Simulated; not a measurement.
SiO₂

```
Si O
1.0
     4.71439    0.00000    0.00000
     0.00000    9.43358    0.00000
     0.00000    0.00000   14.73121
Si O
16 32
Direct
  0.75000 0.25000 0.06315
  0.25000 0.75000 0.06315
  0.25000 0.25000 0.56315
  0.75000 0.75000 0.56315
  0.00000 0.00000 0.31315
  0.50000 0.50000 0.31315
  0.50000 0.00000 0.81315
  0.00000 0.50000 0.81315
  0.50000 0.00000 0.18685
  0.00000 0.50000 0.18685
  0.00000 0.00000 0.68685
  0.50000 0.50000 0.68685
  0.75000 0.25000 0.43685
  0.25000 0.75000 0.43685
  0.25000 0.25000 0.93685
  0.75000 0.75000 0.93685
  0.87500 0.12500 0.37500
  0.37500 0.62500 0.37500
  0.37500 0.12500 0.87500
  0.87500 0.62500 0.87500
  0.87500 0.37500 0.12500
  0.37500 0.87500 0.12500
  0.37500 0.37500 0.62500
  0.87500 0.87500 0.62500
  0.62500 0.12500 0.12500
  0.12500 0.62500 0.12500
  0.12500 0.12500 0.62500
  0.62500 0.62500 0.62500
  0.62500 0.37500 0.37500
  0.12500 0.87500 0.37500
  0.12500 0.37500 0.87500
  0.62500 0.87500 0.87500
  0.00000 0.18622 0.00000
  0.50000 0.68622 0.00000
  0.50000 0.18622 0.50000
  0.00000 0.68622 0.50000
  0.50000 0.31378 0.00000
  0.00000 0.81378 0.00000
  0.00000 0.31378 0.50000
  0.50000 0.81378 0.50000
  0.25000 0.43622 0.25000
  0.75000 0.93622 0.25000
  0.75000 0.43622 0.75000
  0.25000 0.93622 0.75000
  0.25000 0.06378 0.25000
  0.75000 0.56378 0.25000
  0.75000 0.06378 0.75000
  0.25000 0.56378 0.75000
```

Space group Fddd; a cell that goes back to a database of computed crystals (as listed there, or changed since), not necessarily the ambient phase.

Theory: DFT r2SCAN, scalar-relativistic, plane waves, PAW.

Predict the valence pseudo-density and electron localisation function between the atoms.

Answer. Si–O (1.62 Å): ρ at the midpoint is about 1.3 e/Å³; the ELF peaks at about 0.85 between the atoms (a short, strongly polar bond).

Does the calculation give a band gap?

Answer. It is gapped, with a Kohn–Sham gap of 6.4 eV at the computed k-points (the band edges may lie off the mesh, which would make the gap smaller).

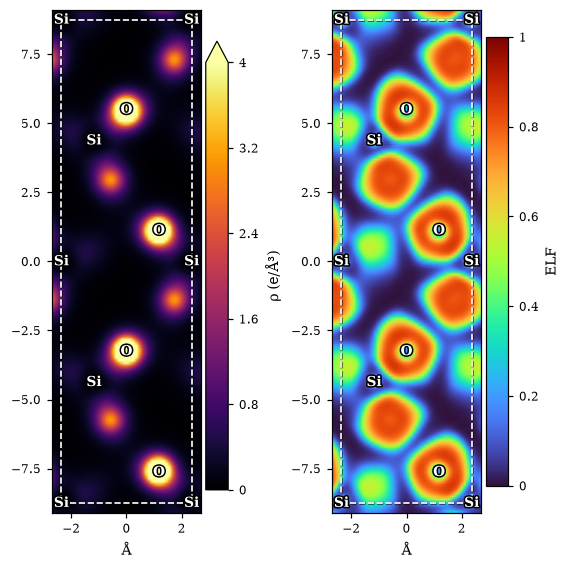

Computed valence pseudo-density and electron localisation function on the (011) plane of the conventional cell, in this order. Atoms just off the plane (O, 0.5 Å away) can leave unmarked features too.

Core electrons are frozen (PAW), and the valence fields are smoothed inside the atomic spheres.

A run of the r2SCAN single point behind this (12 atoms in its input) took 29 s (wall time) on 2 threads of AMD EPYC 7R43 (Zen 3), with a peak memory of 1.3 GiB. Launch command: `dft run input.yaml --threads 2 --pin off --max-ram 5120MiB --backend cpu --events-out ev --progress --plain --runs-dir out`. The host was shared with other jobs. The program was a development build.
